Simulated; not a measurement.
## Single-point calculation of MnSb (part 2 of 2)

MnSb (P6₃/mmc, 4 atoms in the cell); DFT, PBEsol, PAW with the program's default frozen-core files, scalar-relativistic, spin-polarised; cutoff 420 eV, 9×9×6 k-mesh, Fermi–Dirac smearing of 0.1 eV, collinear spins. The structure derives from an entry of the Crystallography Open Database. Its volume is 1.18 times that of the source entry. It belongs to a series of runs on one base structure; here: volume scaled by 1.18, start moments a quarter as large, PAW files.

Geometry of the input (Å; fractional positions):
```
4.3854  0.0000  0.0000
-2.1927  3.7979  0.0000
0.0000  0.0000  6.1079
Mn 0.0000  0.0000  0.0000
Mn 0.0000  0.0000  0.5000
Sb 0.3333  0.6667  0.2500
Sb 0.6667  0.3333  0.7500
```

File rho_z.tsv:
```
# z_ang	rho[e/angstrom^3]	rho_spin[e/angstrom^3]
# format = dft-planar-average/11
# lattice	4.385395492	0.000000000	0.000000000
# lattice	-2.192697746	3.797863902	0.000000000
# lattice	0.000000000	0.000000000	6.107852034
# sites	4
# site	25	0.000000000	0.000000000	0.000000000
# site	25	0.000000000	0.000000000	3.053926017
# site	51	-0.000000000	2.531909268	1.526963009
# site	51	2.192697746	1.265954634	4.580889026
0.000000	1.080988e0	2.815092e-1
0.135730	9.896080e-1	2.547082e-1
0.271460	7.682187e-1	1.908094e-1
0.407190	5.286111e-1	1.223653e-1
0.542920	3.565454e-1	7.046990e-2
0.678650	2.744467e-1	3.778567e-2
0.814380	2.669631e-1	1.853143e-2
0.950110	3.223676e-1	7.107270e-3
1.085840	4.450678e-1	1.006845e-4
1.221570	6.287673e-1	-4.297756e-3
1.357300	8.203712e-1	-6.911152e-3
1.493030	9.285660e-1	-8.010492e-3
1.628761	8.904522e-1	-7.644724e-3
1.764491	7.289793e-1	-5.802185e-3
1.900221	5.312759e-1	-2.355547e-3
2.035951	3.749408e-1	3.193850e-3
2.171681	2.867559e-1	1.210071e-2
2.307411	2.625506e-1	2.688173e-2
2.443141	3.048719e-1	5.202849e-2
2.578871	4.313277e-1	9.383673e-2
2.714601	6.439142e-1	1.553564e-1
2.850331	8.884996e-1	2.253612e-1
2.986061	1.057205e0	2.745073e-1
3.121791	1.057205e0	2.745073e-1
3.257521	8.884996e-1	2.253612e-1
3.393251	6.439142e-1	1.553564e-1
3.528981	4.313277e-1	9.383673e-2
3.664711	3.048719e-1	5.202849e-2
3.800441	2.625506e-1	2.688173e-2
3.936171	2.867559e-1	1.210071e-2
4.071901	3.749408e-1	3.193850e-3
4.207631	5.312759e-1	-2.355547e-3
4.343361	7.289793e-1	-5.802185e-3
4.479091	8.904522e-1	-7.644724e-3
4.614822	9.285660e-1	-8.010492e-3
4.750552	8.203712e-1	-6.911152e-3
4.886282	6.287673e-1	-4.297756e-3
5.022012	4.450678e-1	1.006845e-4
5.157742	3.223676e-1	7.107270e-3
5.293472	2.669631e-1	1.853143e-2
5.429202	2.744467e-1	3.778567e-2
5.564932	3.565454e-1	7.046990e-2
5.700662	5.286111e-1	1.223653e-1
5.836392	7.682187e-1	1.908094e-1
5.972122	9.896080e-1	2.547082e-1
```

File v_z.tsv:
```
# z_ang	v_es[eV]	v_tot_up[eV]	v_tot_dn[eV]
# format = dft-planar-average/11
# xc	pbesol
# density_cutoff_ev	1680
# datasets	Mn=:simpson_from_first_knot:soft:shift=-858434	Sb=:simpson_from_first_knot:soft:shift=-1269804
# lattice	4.385395492	0.000000000	0.000000000
# lattice	-2.192697746	3.797863902	0.000000000
# lattice	0.000000000	0.000000000	6.107852034
# sites	4
# site	25	0.000000000	0.000000000	0.000000000
# site	25	0.000000000	0.000000000	3.053926017
# site	51	-0.000000000	2.531909268	1.526963009
# site	51	2.192697746	1.265954634	4.580889026
0.000000	4.361583e0	-6.045163e0	-5.364551e0
0.135730	4.490031e0	-5.869281e0	-5.190701e0
0.271460	4.863267e0	-5.369218e0	-4.698091e0
0.407190	5.396397e0	-4.668479e0	-4.019629e0
0.542920	5.910400e0	-3.990243e0	-3.397939e0
0.678650	6.249828e0	-3.524141e0	-3.041170e0
0.814380	6.342795e0	-3.385278e0	-3.063002e0
0.950110	6.180277e0	-3.621117e0	-3.480850e0
1.085840	5.902881e0	-4.069220e0	-4.103333e0
1.221570	5.673575e0	-4.485178e0	-4.651551e0
1.357300	5.525362e0	-4.766208e0	-5.003988e0
1.493030	5.462952e0	-4.887722e0	-5.154466e0
1.628761	5.483323e0	-4.847395e0	-5.104236e0
1.764491	5.589227e0	-4.644723e0	-4.853431e0
1.900221	5.778028e0	-4.291033e0	-4.398921e0
2.035951	6.042763e0	-3.836117e0	-3.785756e0
2.171681	6.288585e0	-3.460778e0	-3.228893e0
2.307411	6.330022e0	-3.407661e0	-3.000117e0
2.443141	6.107680e0	-3.722708e0	-3.177777e0
2.578871	5.667782e0	-4.312264e0	-3.686068e0
2.714601	5.119698e0	-5.031151e0	-4.368230e0
2.850331	4.648712e0	-5.655087e0	-4.979261e0
2.986061	4.393731e0	-6.000887e0	-5.320778e0
3.121791	4.393731e0	-6.000887e0	-5.320778e0
3.257521	4.648712e0	-5.655087e0	-4.979261e0
3.393251	5.119698e0	-5.031151e0	-4.368230e0
3.528981	5.667782e0	-4.312264e0	-3.686068e0
3.664711	6.107680e0	-3.722708e0	-3.177777e0
3.800441	6.330022e0	-3.407661e0	-3.000117e0
3.936171	6.288585e0	-3.460778e0	-3.228893e0
4.071901	6.042763e0	-3.836117e0	-3.785756e0
4.207631	5.778028e0	-4.291033e0	-4.398921e0
4.343361	5.589227e0	-4.644723e0	-4.853431e0
4.479091	5.483323e0	-4.847395e0	-5.104236e0
4.614822	5.462952e0	-4.887722e0	-5.154466e0
4.750552	5.525362e0	-4.766208e0	-5.003988e0
4.886282	5.673575e0	-4.485178e0	-4.651551e0
5.022012	5.902881e0	-4.069220e0	-4.103333e0
5.157742	6.180277e0	-3.621117e0	-3.480850e0
5.293472	6.342795e0	-3.385278e0	-3.063002e0
5.429202	6.249828e0	-3.524141e0	-3.041170e0
5.564932	5.910400e0	-3.990243e0	-3.397939e0
5.700662	5.396397e0	-4.668479e0	-4.019629e0
5.836392	4.863267e0	-5.369218e0	-4.698091e0
5.972122	4.490031e0	-5.869281e0	-5.190701e0
```

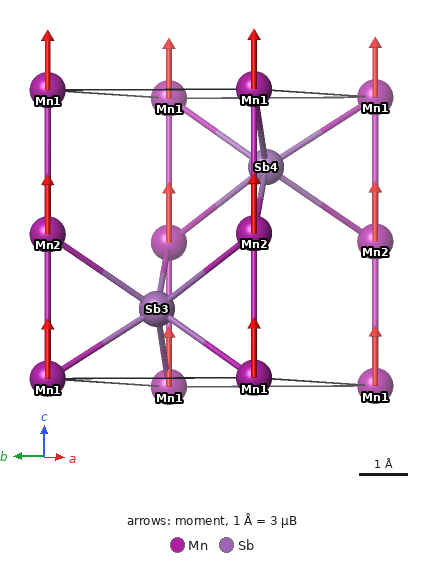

Fig. 1: Magnetic moments of the sites as red arrows (ball-and-stick view of the cell of the calculation, seen at an oblique angle; atoms are numbered from 1 in the order of the input); small moments hardly show. The run is collinear, so the axis drawn is arbitrary. Site moments: Mn1, Mn2 (3.87 μB); Sb3, Sb4 (−0.17 μB). They are counted near the atoms and needn't add up to the moment of the cell.

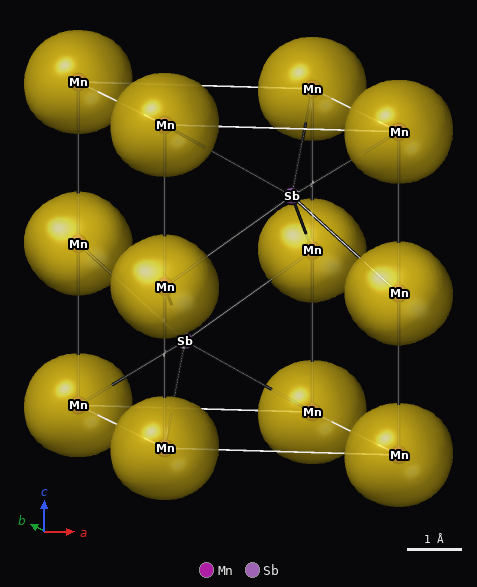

Fig. 2: Isosurface of the magnetisation density (up minus down) at +0.15 e/Å³ (yellow), seen slightly off an axis. Sticks mark near contacts. The outline is the cell set on symmetry axes. The cell of the calculation (4 atoms) carries 7.5 μB net. The plotted fields are those of the smooth pseudo-waves, so they aren't physical inside the PAW spheres.

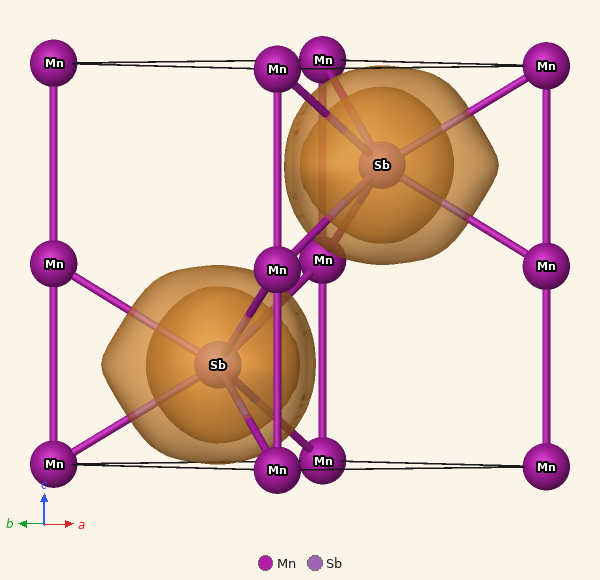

Fig. 3: Isosurface of the ELF at 0.45 (orange), seen at an oblique angle. Only the valence region is drawn (cores and ρ < 0.01 e/Å³ removed). Sticks mark near contacts. The outline is the cell set on symmetry axes. Along the contacts the grid gives the following. Mn–Sb (2.96 Å): the ELF is about 0.55 at the midpoint; no localised pair between them. Mn–Mn (3.05 Å): the ELF is about 0.30 at the midpoint; no shared electron pair.

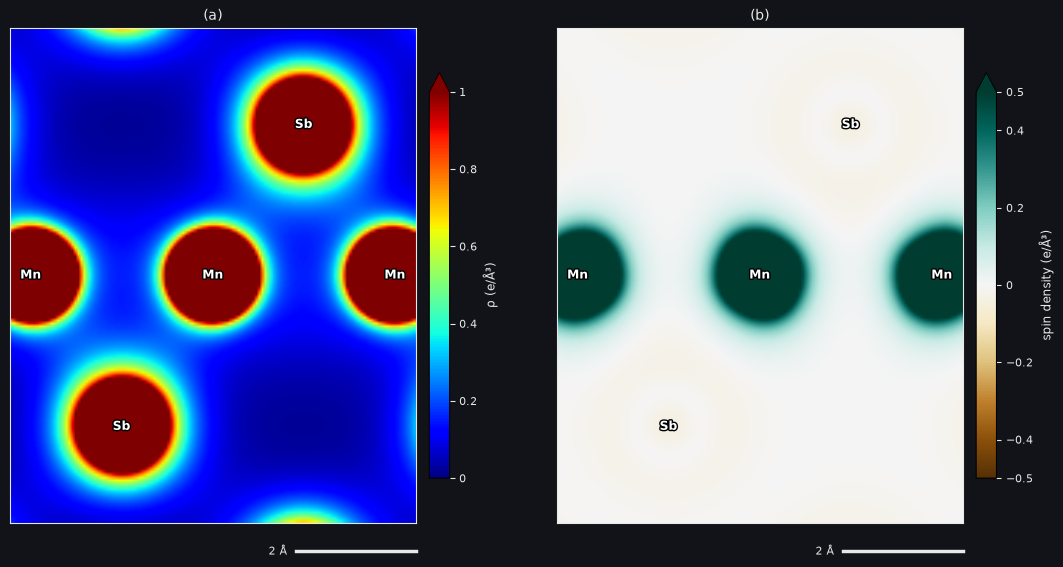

Fig. 4: (a) valence electron density; (b) magnetisation density (up minus down) on the (110) plane of the conventional cell. Atoms in the plane: Mn and Sb. Mn–Sb (2.96 Å): the density is about 0.24 e/Å³ at the midpoint. Mn–Mn (3.05 Å): ρ at the midpoint is about 0.15 e/Å³. Away from the nuclei the density in this plane falls to 0.02 e/Å³ at its lowest. The cell of the calculation (4 atoms) carries 7.5 μB net.

Summary:

```tsv
quantity	value
outcome	converged
space group (tolerance 0.01 Å)	P6₃/mmc (194)
electrons treated	60
free energy	−20552.4338 eV
Fermi energy	9.467 eV
net moment of the cell	7.46 μB
integrated absolute moment	8.53 μB
pressure	−11.42 GPa
largest force (length of the vector)	under 0.001 eV/Å
wall time	12 s (CPU time 22 s)
peak memory	0.62 GiB
```

Notes:

The cell is under a tension of 11.4 GPa at this level, so it is not at its volume of zero pressure.

Hardware: 2 threads of Intel Xeon Platinum 8488C (Sapphire Rapids). The host was shared, and the program was a development build.
